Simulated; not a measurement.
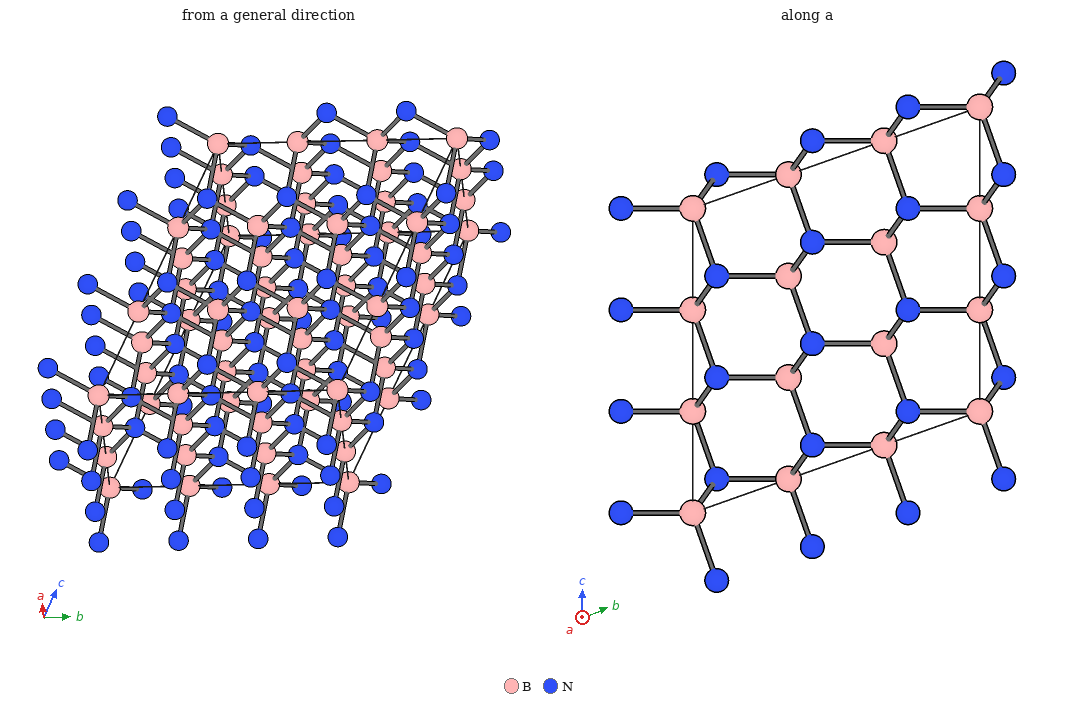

View from a general direction and along the a axis, drawn as a ball-and-stick model. Lines trace the edges of the simulation cell. Some neighbours outside the box are added.

Lattice parameters: a = 7.669 Å, b = 7.669 Å, c = 7.669 Å, α = 60.00°, β = 60.00°, γ = 60.00°.

The composition is B$_{27}$N$_{26}$.

### Identify the Bravais lattice.

Face-centred cubic.

### How many neighbours does N have, and of what kind?

Four B in a tetrahedral arrangement at about 1.6 Å.

### Is the bonded network molecular, chain-like, layered or three-dimensional?

The bonds build a three-dimensional framework.

The structure comes from a structure as deposited in the Crystallography Open Database, repeated into a supercell with a point defect put in. Earlier steps of the study may have refined or changed the cell and positions. An electronic-structure calculation with the program was run on it.

At this level of theory the cell isn't at rest (compressed, at 5 GPa and force components up to 1.1 eV/Å), so its distances can differ from those at equilibrium, the more so the softer the solid.

The run behind this (53 atoms in its input) took 1.8 min of wall time on one thread of Intel Xeon Platinum 8259CL (Skylake/Cascade Lake), with a peak memory of 0.99 GiB. Command: `dft run input.yaml --threads 1 --pin off --max-ram 3072MiB --backend cpu --events-out ev --progress --plain --runs-dir out`. The host was shared, and the program was a development build.
